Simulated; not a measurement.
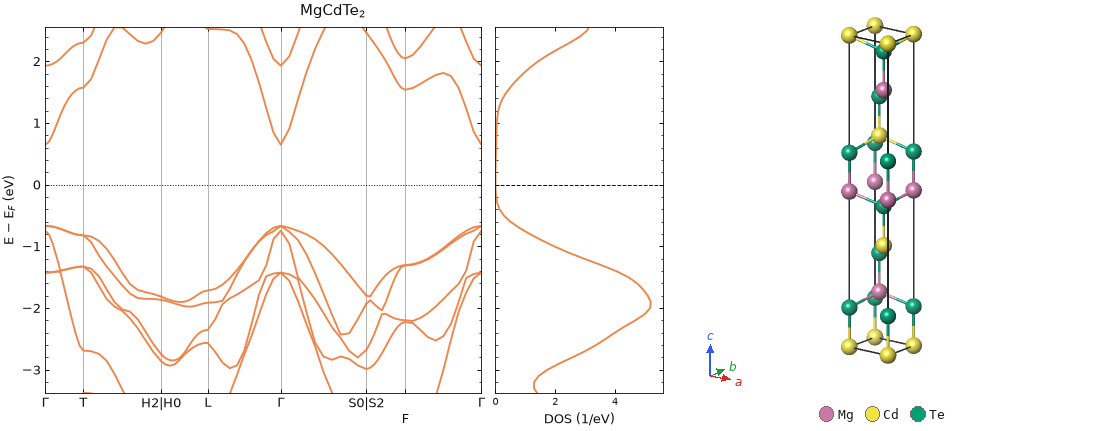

Band structure and density of states, beside the structure. Energies are counted from the Fermi level. The DOS curve is built from the levels of the k mesh with Gaussians 0.55 eV wide, which also blur the band edges; ripples of that width can come from the mesh.

Structure: MgCdTe2, space group R3m, 4 atoms in the primitive cell, relaxed with r2SCAN; a = 4.610 Å, c = 22.501 Å (hexagonal axes).

Computed with an electronic-structure code: PBE, built-in PAW set, no spin polarisation, no spin-orbit coupling, 6×6×6 k mesh, 420 eV cutoff, Fermi-Dirac smearing of 0.02 eV.

What does the band structure say about the gap?

Answer. A semiconductor. The gap along this path is 1.31 eV and direct: both edges lie at Γ.

Where is the tallest peak of the filled states in the window?

Answer. Within the window shown, the tallest peak of the filled states lies 1.2 eV under the valence-band top, at about 5.2 states per eV and cell.

What are the direct gaps at Γ, T and F?

Answer. The direct gaps are 1.31 eV at Γ, 2.39 eV at T and 2.84 eV at F.

Spin-orbit coupling is left out, which matters for Te. LDA, GGA and most meta-GGA functionals understate gaps. The cell comes from a database of computed structures, and whether it is the stable form of this composition wasn't checked. In reduced coordinates of the cell that was run, L is (0.5, 0, 0) and F is (0.5, 0.5, 0).

Time and hardware: the PBE band structure behind this (4 atoms in its input) took 7.5 s of wall time on 2 threads of Intel Xeon 6975P-C (Granite Rapids). Launch command: `dft run input.yaml --threads 2 --pin off --max-ram 2211MiB --backend cpu --events-out ev --progress --plain --runs-dir out`. The host was shared, so the time is rough. The program was a development build.
